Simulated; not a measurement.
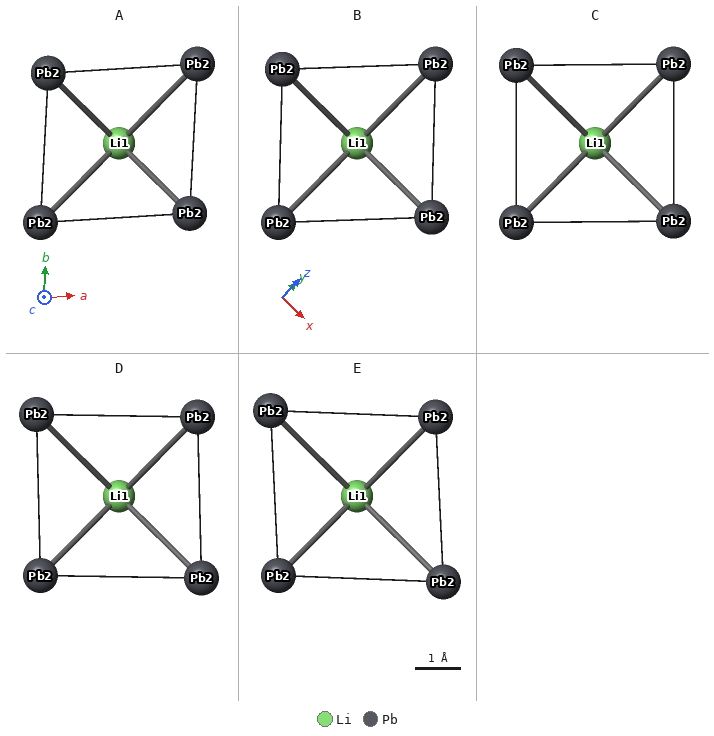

Frames of a one-coordinate scan of solid LiPb (R-3m). x, y and z are the Cartesian axes of the input. A ball-and-stick model of the cell of the calculation, seen along the c axis.

Level of theory: DFT r2SCAN, scalar-relativistic, plane waves, PAW. Settings: plane-wave cutoff 500 eV; k-point mesh 12 × 12 × 12; occupations gaussian; smearing width 0.15 eV; no spin polarisation. Energies (free energies at the smearing named) are counted from the cell as listed in its source, which wasn't relaxed.

Q: Which coordinate changes from frame to frame?

A: The cell is strained along x alone, with the atoms kept at their fractional coordinates. In the frames the strain is −0.10 (A), −0.05 (B), 0.00 (C), 0.05 (D), 0.10 (E). Their energies are 46.5 meV/atom, 11.6 meV/atom, 0.0 meV/atom, 6.9 meV/atom, 27.3 meV/atom.

Time and hardware: 10 of the runs behind this (r2SCAN single point; inputs of 2 atoms) took 23 to 39 s of wall time each (median 34 s), on one thread of Arm Neoverse V1 or Arm Neoverse V2. The hosts were shared, so the times are rough. The program was a development build.
